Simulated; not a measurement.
## AlNi: single-point calculation

System: AlNi (Pmm2, 2 atoms in the cell).
Method: DFT PBEsol, scalar-relativistic, plane waves, PAW, no spin polarisation.

The structure derives from a Materials Project entry. It belongs to a series of runs on one base structure; here: mode 4 (302.2 1/cm) frozen in, largest displacement +0.050 A. Figures and captions count atoms from 1; the log counts them from 0 in places.

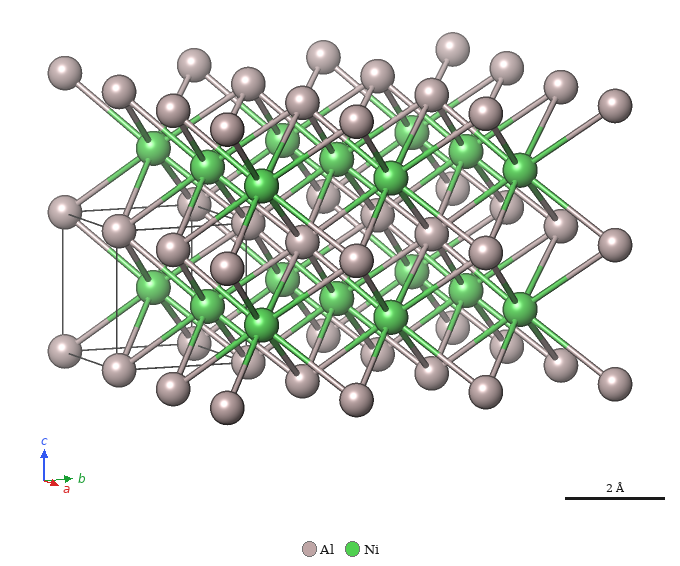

Figure 1. The input geometry (ball-and-stick view of the cell of the calculation, repeated 3 × 3 × 2, seen slightly off an axis). An atom can appear more than once, as a periodic image.

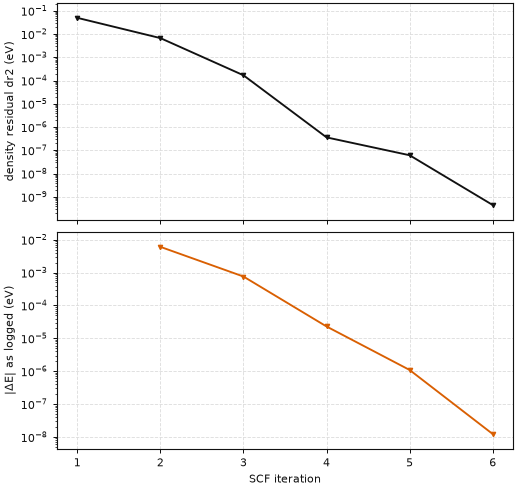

Figure 2. Convergence of the self-consistent field: density residual dr2 and size of the energy change against the SCF iteration. The residual falls at every step.

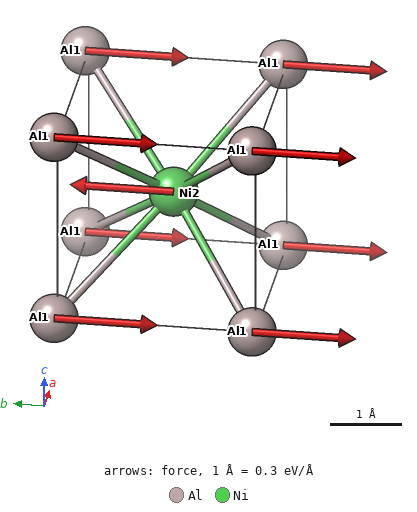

Figure 3. Forces on the atoms as red arrows (ball-and-stick view of the cell of the calculation, seen at an oblique angle; atoms are numbered from 1 in the order of the input). The largest act on Ni2 (0.45 eV/Å); Al1 (0.45 eV/Å). The geometry is not a stationary point of this energy.

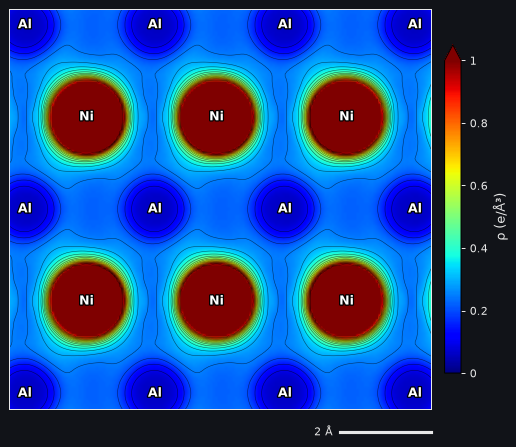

Figure 4. Valence electron density on the (11̄0) plane of the conventional cell. Al–Ni (2.44 Å): ρ at the midpoint is about 0.33 e/Å³. Al–Ni (2.52 Å): ρ is about 0.29 e/Å³ halfway. Away from the nuclei the density in this plane falls to 0.22 e/Å³ at its lowest. The plotted fields are those of the smooth pseudo-waves, so they aren't physical inside the PAW spheres.

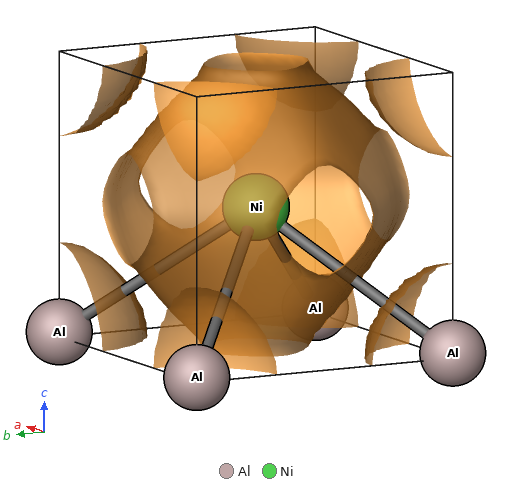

Figure 5. Isosurface of the ELF at 0.4 (orange), seen at an oblique angle. Core shells and regions of very low density are left out. Sticks mark near contacts. The outline is the cell set on symmetry axes. Along the contacts the grid gives the following. Al–Ni (2.44 Å): the ELF is about 0.40 at the midpoint (nearly free electrons, as in a simple metal). Al–Ni (2.52 Å): the ELF is about 0.40 at the midpoint (nearly free electrons, as in a simple metal).

The input and output of the run follow.

## The input
```yaml
crystal:
  lattice:
    - [2.0213280871, -2.0213497883, 0.0]
    - [2.0213280871, 2.0213497883, 0.0]
    - [0.0, 0.0, 2.8694088109]
  atoms:
    - { symbol: Al, position: [0.0, 0.0174910493, 0.0] }
    - { symbol: Ni, position: [0.5, 0.4919593102, 0.5] }
basis:
  ecutwfc: 420
kpoints:
  mp_grid: { grid: [20, 20, 20] }
hamiltonian:
  xc: pbesol
scf:
  occupations: { method: gaussian, width: 0.15 }
output:
  forces: true
  stress: true
  eigenvalues: true
  write_density: true
  write_potential: true
  elf: true
  volumetric_format: npy
```

Launch command:
```bash
dft run input.yaml --threads 2 --pin off --max-ram 5120MiB --backend cpu --events-out ev --progress --plain --runs-dir out
```

## The program's output
```
Warning: 2 symmetry operations that the atoms keep within the bar at which the run's group was sought (crystal.symmetry.tolerance 1.0e-5, or twice it) were not taken beside the 2 unitary ones that the detection took (of a slab, those that keep its plane). If the more symmetric cell is meant, write the vectors of crystal.lattice to more decimals, or, with the positions in fractional coordinates, give it by lengths and angles (which lays the cell in the standard orientation, to which the deck's other Cartesian keys then refer), with the lengths that are meant to be equal typed equal, the angles likewise, and each angle that the symmetry fixes typed at its exact value (of a frozen-density pass: in the run whose state it reads). The detection then takes those 2 too, where the atoms keep them as a group. The lattice (crystal.lattice as typed, or as saved on a frozen-density pass laid at its state's geometry) misses each of them by more than the tolerance, the farthest off changing a squared length by the fraction 2.1e-5. The run does not impose them: its cell is that one, or, where this deck is also told that its lattice was moved onto its group, that cell laid onto the operations that were taken. If the cell is strained on purpose, what lies past the tolerance is rightly left out.
Engine: dft, aarch64-unknown-linux-gnu
Pseudopotentials: kind: paw
Pseudopotential: Al, paw, valence charge 3, recommended cutoff 420 eV (normal), Al.paw
Pseudopotential: Ni, paw, valence charge 18, recommended cutoff 420 eV (normal), Ni.paw
Functional definition: PBEsol
  exchange = pbesol_x
  correlation = pbesol_c
Crystal: 2 atoms, lattice volume = 23.448 Å³
Basis set: ecut = 420 eV, 461 PW (Γ), exchange–correlation on 40×40×40 points (8 copies of the dense FFT grid, shifted against one another)
Bands: 15, of which v1, the nominal top of the filled ones, is band 11 counted from 1 (10 counted from 0)
Symmetry: 2 space group operations
Space group: Pm (ITA 6), of the structure as read, at distance tolerance 2.9e-5 Å
k-points: 2222 of 8000 (time reversal used)
Non-local potential: Al, projectors of the file, l = 0: 2, l = 1: 2, l = 2: 1
Non-local potential: Ni, projectors of the file, l = 0: 3, l = 1: 2, l = 2: 3, l = 3: 1
PAW form: soft (Blöchl's): semilocal exchange-correlation on the pseudo side does not see the compensation charge
PAW frozen core: Al, regenerated for the run's functional, and the local potential with it (the file was generated under x = pbe(κ = 0.804, μ = 0.2195149727645171), c = pbe(β = 0.06672455060314922))
PAW frozen core: Ni, regenerated for the run's functional, and the local potential with it (the file was generated under x = pbe(κ = 0.804, μ = 0.2195149727645171), c = pbe(β = 0.06672455060314922))
PAW one-centre angular grid: Al, 110 points (default); XC on 64 Gauss nodes
PAW one-centre angular grid: Ni, 590 points (default); XC on 64 Gauss nodes
Initial density: superposition of atomic densities (neutral atoms: chi_scale 0, normalization atom), corrected by the library's trained network
Initial wavefunctions: pseudopotential atomic-orbital guess
Functional: x = pbesol(κ = 0.804, μ = 0.12345679012345678), c = pbesol(β = 0.046)
SCF iter   1: F=—  HF=-6330.857922 eV  |F-HF|=—  |Δ(HF+E_count)|=         —  Δρ=1.91e-2  dr2=4.97e-2  ethr=1.77e-3  ⟨swp⟩=4.4  Hψ=149109  notcnv=0
preconditioner: auto → none  [metal: Δε(μ)=0.002 eV  Ē_g=9.761 eV  σ=0.150 eV  W_gap=0.01  n_scr=6 (ndim 8)  ℏωp=27.6 eV  f_vac=0.000  D(μ)=0.89/eV (n_scr^D=6)  sad-step TF]
SCF iter   2: F=—  HF=-6330.851877 eV  |F-HF|=—  |Δ(HF+E_count)|=   6.04e-3  Δρ=6.55e-3  dr2=6.68e-3  ethr=2.37e-4  ⟨swp⟩=1.7  Hψ=53812  notcnv=0  defer=86
SCF iter   3: F=—  HF=-6330.851121 eV  |F-HF|=—  |Δ(HF+E_count)|=   7.56e-4  Δρ=9.96e-4  dr2=1.68e-4  ethr=3.18e-5  ⟨swp⟩=1.0  Hψ=32816  notcnv=0  defer=86
SCF iter   4: F=—  HF=-6330.851098 eV  |F-HF|=—  |Δ(HF+E_count)|=   2.29e-5  Δρ=7.02e-5  dr2=3.58e-7  ethr=8.01e-7  ⟨swp⟩=1.3  Hψ=35598  notcnv=0  defer=86
SCF iter   5: F=—  HF=-6330.851099 eV  |F-HF|=—  |Δ(HF+E_count)|=   1.09e-6  Δρ=1.65e-5  dr2=6.10e-8  ethr=1.70e-9  ⟨swp⟩=2.0  Hψ=55109  notcnv=0  defer=86
SCF iter   6: F=-6330.851099 eV  HF=-6330.851099 eV  |F-HF|=5.73e-11  |Δ(HF+E_count)|=   1.23e-8  Δρ=1.90e-6  dr2=4.41e-10  ethr=2.91e-10  ⟨swp⟩=6.2  Hψ=184234  notcnv=0
SCF 1 converged in 6 iterations: F = -6330.851099 eV  dr2 = 4.41e-10
  greatest PAW one-centre occupation: 1.001 electrons in one spin orbital (limit 2), on the Ni atom at site 1 (counted from 0), in its partial waves of l = 1
SCF converged after 6 iterations
Free energy (F): -6330.851099 eV
Harris-Foulkes:  -6330.851099 eV  (|F-HF|=5.73e-11)
Internal energy: -6330.841294 eV  (E = F + TS)
E sigma→0 (E₀):  -6330.846196 eV
Entropy (-TS):   -0.009805 eV (-4.903 meV/atom)
Fermi energy:    14.185398 eV
--- Per-component energies (eV) ---
  E_band       = -331.670779
  E_kinetic    = 312.194969
  E_local      = -4419.574179  (includes V_loc(G=0)·N_el)
  E_nonlocal   = 648.709591
  E_hartree    = 1900.499918
  E_xc         = -125.930016
  E_vxc        = -141.170012  (∫ρ·V_xc dr)
  E_paw        = -2052.790117  (= ΣΔE_a)
  E_vpaw       = -532.830090  (= ΣTr[D̂ρ^β])
  E_aug_tail   = 0.000391  (compensation charges beyond the density's cutoff)
  E_ewald      = -2594.168278
  E_core_change = 0.216428  (= ΣΔE_core)
  E_smearing   = -0.009805  (= −TS)
  E_closure    = 0.000000  (closes the sum)
  Σ components = -6330.851099   (vs F -6330.851099, Δ=0.00e0)
--- Forces (eV/Å), atoms counted from 1 ---
  atom   1  Al    -0.32025822    -0.32023019     0.00000000
  atom   2  Ni     0.32026175     0.32023371     0.00000000
  max |Σ_I F_I| component: 3.53e-6 eV/Å
--- Stress (GPa, compression-positive) ---
        0.435819      -0.142905       0.000000
       -0.142905       0.433117       0.000000
        0.000000       0.000000       0.292704
  P = ⅓ Tr σ = 0.3872 GPa (3.872 kbar)
--- Band table (eV; the first three rows and the last of 2222) ---
  k-point 0: bands = ["-88.8585", "-49.4081", "-49.4073", "-49.4047", "2.8894", "10.8389", "10.8464", "12.6039", "12.6092", "12.6201", "19.6540", "19.7907", "19.7926", "22.3597", "22.3927"]
  k-point 1: bands = ["-88.8585", "-49.4087", "-49.4073", "-49.4046", "2.9360", "10.8362", "10.8570", "12.5829", "12.5885", "12.6225", "19.1091", "19.8524", "19.8612", "22.3940", "22.8573"]
  k-point 2: bands = ["-88.8584", "-49.4105", "-49.4071", "-49.4045", "3.0752", "10.8211", "10.8893", "12.5236", "12.5297", "12.6289", "18.0554", "20.0343", "20.0437", "22.3983", "23.7725"]
  k-point 2221: bands = ["-88.8538", "-49.4284", "-49.4280", "-49.4258", "9.9777", "9.9837", "9.9845", "13.1831", "13.1942", "16.0995", "16.1074", "16.1308", "17.9972", "18.7564", "18.7968"]
```

## Results in brief

| quantity | value |
| --- | --- |
| outcome | converged |
| space group (tolerance 0.01 Å) | Pmm2 (25) |
| electrons treated | 21 |
| free energy | −6330.8511 eV |
| Fermi energy | 14.185 eV |
| gap on the k-point mesh | none (metallic) |
| pressure | 0.39 GPa |
| largest force (length of the vector) | 0.453 eV/Å |
| hardware | 2 threads of Arm Neoverse V2, 24 GiB of memory available, shared host |
| wall time | 34 s (CPU time 68 s) |
| peak memory | 1.1 GiB |

Warnings of the run: near-symmetries of the structure were not used. The run has no spin polarisation, so a magnetic state may lie lower.
